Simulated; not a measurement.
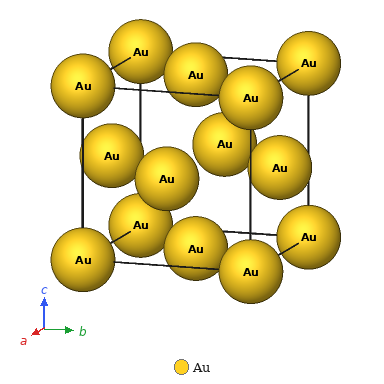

Structure drawing (spheres-only), viewed slightly off an axis. The conventional unit cell is outlined; an atom on or near a face, edge or corner is repeated at each equivalent position.

Au, face-centred cubic (Cu type), space group Fm-3m (No. 225), a = 4.158 Å, b = 4.158 Å, c = 4.158 Å, α = 90.00°, β = 90.00°, γ = 90.00°. The initial geometry was a structure as deposited in the Crystallography Open Database. Earlier steps of the study, as a rule a relaxation of our own, may have changed the cell and positions, so they can lie some per cent off the listed ones. It went into a calculation with the program.

This one geometry was computed with an electronic-structure code (DFT, plane waves, PAW) at four levels of theory: PBE with spin-orbit coupling, r2SCAN, PBE and PBEsol.

Which level gives the highest pressure at this volume, and what does that say about its equilibrium volume?

Highest: PBE (0.0 GPa), which points to the largest equilibrium volume. Lowest, with the smallest volume: PBEsol (-8.1 GPa). Levels within 0.5 GPa of each other can't be told apart.

How does the band gap change with the level of theory?

All levels give a metal.

Collect the results in a table.

| level | cutoff (eV) | k-mesh of the run's cell | gap (eV) | pressure (GPa) |
| --- | --- | --- | --- | --- |
| PBE with spin-orbit coupling | 420 | 18×18×18 | metal | -1.3 |
| r2SCAN | 500 | 18×18×18 | metal | -3.6 |
| PBE | 420 | 18×18×18 | metal | 0.0 |
| PBEsol | 420 | 18×18×18 | metal | -8.1 |

Gaps are taken on the k-mesh, the band path or extra points of each run.

Wall times: PBE single point, 8.6 s; PBEsol single point, 12 s; r2SCAN single point, 20 s; PBE single point with spin-orbit coupling, 23 s. They ran on one thread of Arm Neoverse V1 or Intel Xeon Platinum 8488C (Sapphire Rapids). Launch command: `dft run input.yaml --threads 1 --pin off --max-ram 2560MiB --backend cpu --events-out ev --progress --plain --runs-dir out`. Each time covers all that its run computed. The hosts were shared, so the times are rough. The program was a development build.
